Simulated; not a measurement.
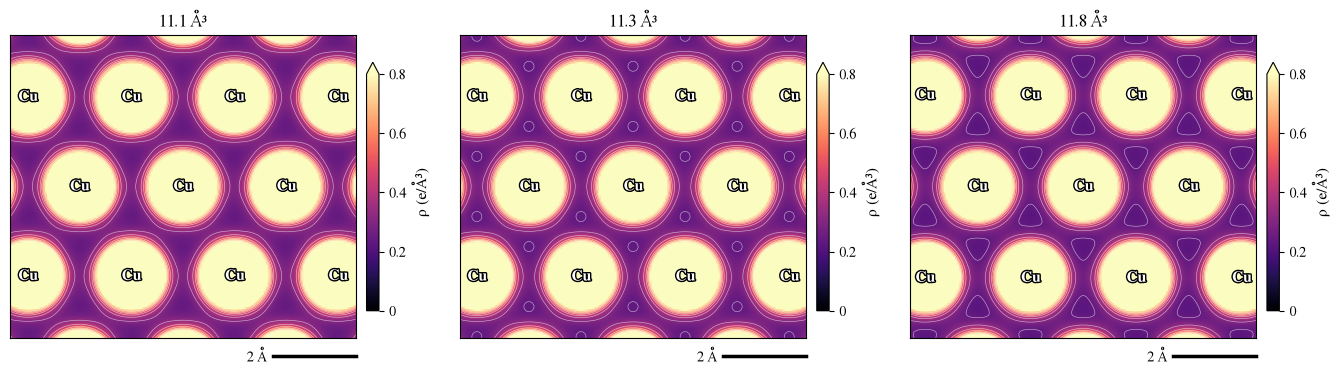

Cu. The valence pseudo-density of cells scaled evenly to different volumes (given per atom above each panel), on the (111) plane of each (indices in the axes of the cell below), at one length scale and on one colour scale.

Computed with Kohn-Sham DFT of a periodic cell, PBEsol, built-in PAW.

The density is the valence pseudo-density of a PAW calculation; it isn't the true density close to the nuclei.

The largest cell:

```
Cu
1.0
     0.00000    1.80750    1.80750
     1.80750    0.00000    1.80750
     1.80750    1.80750    0.00000
Cu
1
Direct
  0.00000 0.00000 0.00000
```

| volume (Å³/atom) | Cu–Cu contact in the plane (Å) | ρ at its midpoint (e/Å³) | pressure (GPa) | 
| --- | --- | --- | --- |
| 11.10 | 2.504 | 0.296 | 3.3 | 
| 11.34 | 2.522 | 0.287 | −0.4 | 
| 11.57 | 2.539 | ? | ? | 
| 11.81 | 2.556 | 0.269 | −6.6 | 

> Estimate the missing row, and compare with the calculation.

Over the known rows ln ρ falls by 1.85 per Å of Cu–Cu distance (a least-squares line), which gives 0.278 e/Å³ at 2.539 Å; the calculation gives 0.278 e/Å³. For the pressure, a straight line in volume between the neighbouring rows gives −3.4 GPa; the calculation gives −3.7.

Cost: 4 timed runs behind this (PBEsol single point) took 0.9 to 0.98 s of wall time each, on 2 threads of Arm Neoverse V1. Launch command: `dft run input.yaml --threads 2 --pin off --max-ram 5120MiB --backend cpu --events-out ev --progress --plain --runs-dir out`. The hosts were shared, and the program was a development build.
